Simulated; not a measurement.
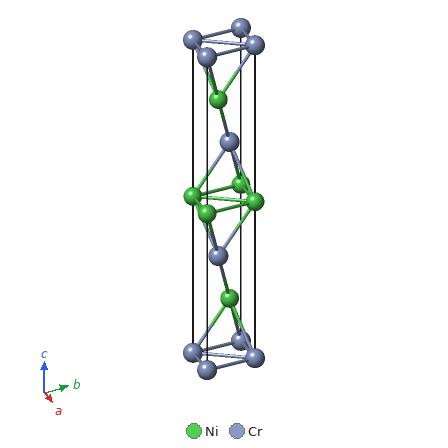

System: CrNi, space group R-3m (No. 166). The picture shows the conventional cell.

Starting cell:
```cif
data_structure
_symmetry_space_group_name_H-M 'P 1'
_symmetry_Int_Tables_number 1
_cell_length_a 4.3897
_cell_length_b 4.3897
_cell_length_c 4.3897
_cell_angle_alpha 32.939
_cell_angle_beta 32.939
_cell_angle_gamma 32.939
_cell_volume 22.25
loop_
_atom_site_label
_atom_site_type_symbol
_atom_site_fract_x
_atom_site_fract_y
_atom_site_fract_z
_atom_site_occupancy
Ni1 Ni 0.50000 0.50000 0.50000 1
Cr1 Cr 0.00000 0.00000 0.00000 1
```

Calculation: plane-wave DFT, collinear spins; energies at scaled volumes of the given cell, shape and fractions fixed, counted from the fit's minimum, third-order Birch-Murnaghan fit. Level: PBE, collinear spin.

```tsv
setting	value
k mesh	12×12×12
occupations	Fermi–Dirac
smearing width	0.05 eV
potentials	built-in PAW
wave cutoff	420 eV
density cutoff	1680 eV
```

Describe the result: the energy and pressure against volume. The volume takes the values 10.46, 10.68, 10.90, 11.13, 11.35, 11.57, 11.79 Å³/atom.

A third-order Birch–Murnaghan fit gives V0 = 11.22 Å³/atom, B0 = 228 GPa and B′ = 4.5. The energy is 41.32 meV/atom at volume 10.46 Å³/atom and 19.38 meV/atom at 11.79 Å³/atom; the lowest computed point is at volume 11.13 Å³/atom (0.51 meV/atom). The pressure falls from 18.66 GPa at volume 10.46 Å³/atom to −10.24 GPa at 11.79 Å³/atom, and changes sign near 11.22 Å³/atom.

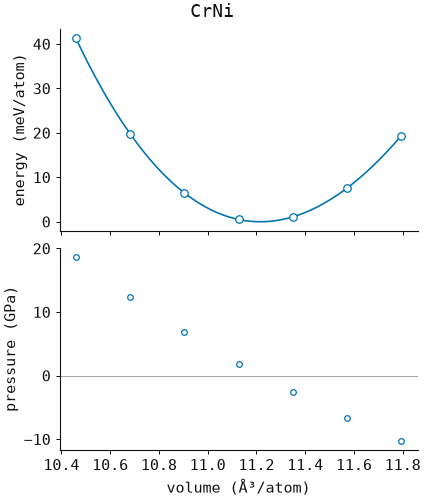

Keep in mind: the atomic fractions, and in a volume scan the shape, are frozen while scaling, which makes layered, chain and framework solids too stiff.

The PBE equation of state behind this (2 atoms in its input) needed 1.7 min (wall time) on 2 threads of Arm Neoverse V1. The host was shared, so the time is rough. The program was a development build.
